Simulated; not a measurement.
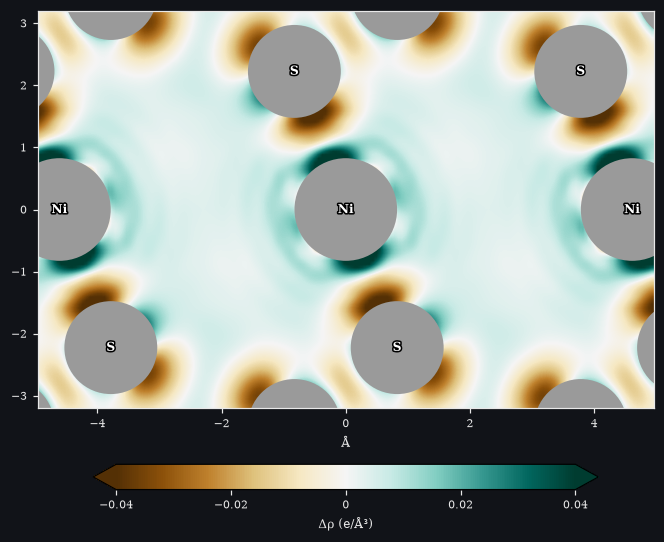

NiS$_{2}$: difference of two self-consistent densities at the same geometry, ρ(PBEsol) − ρ(r2SCAN), on the (001) plane of the conventional cell. Grey discs cover the cores, where the PAW densities can't be compared. Cores are masked to 0.8 Å (Ni) and 0.7 Å (S).

Space group Pnnm; spin-polarised. The cell comes from a database of computed structures, not from a measurement.

Both runs: unnamed code, scalar-relativistic, plane waves and PAW, cutoffs of 420 and 500 eV, same k-points and PAW files (made with PBE).

Question: What differs between the two levels of theory?

Answer: Against r2SCAN, and outside the masked cores, the largest gain lies at the edge of the masked core of Ni, and the largest loss lies at the edge of the masked core of S.
Bader charges are Ni +0.81 and S −0.41 e with r2SCAN and Ni +0.53 and S −0.27 e with PBEsol.
At this volume the pressure is 0 GPa with r2SCAN and −8 GPa with PBEsol.
The integrated |spin density| goes from 3.2 to 0.0 μB in the cell of the calculation, and part of the map comes from this change.

Run times: 3.3 min (PBEsol) and 2.2 min (base cell), on 2 threads of Arm Neoverse V1 (shared host).
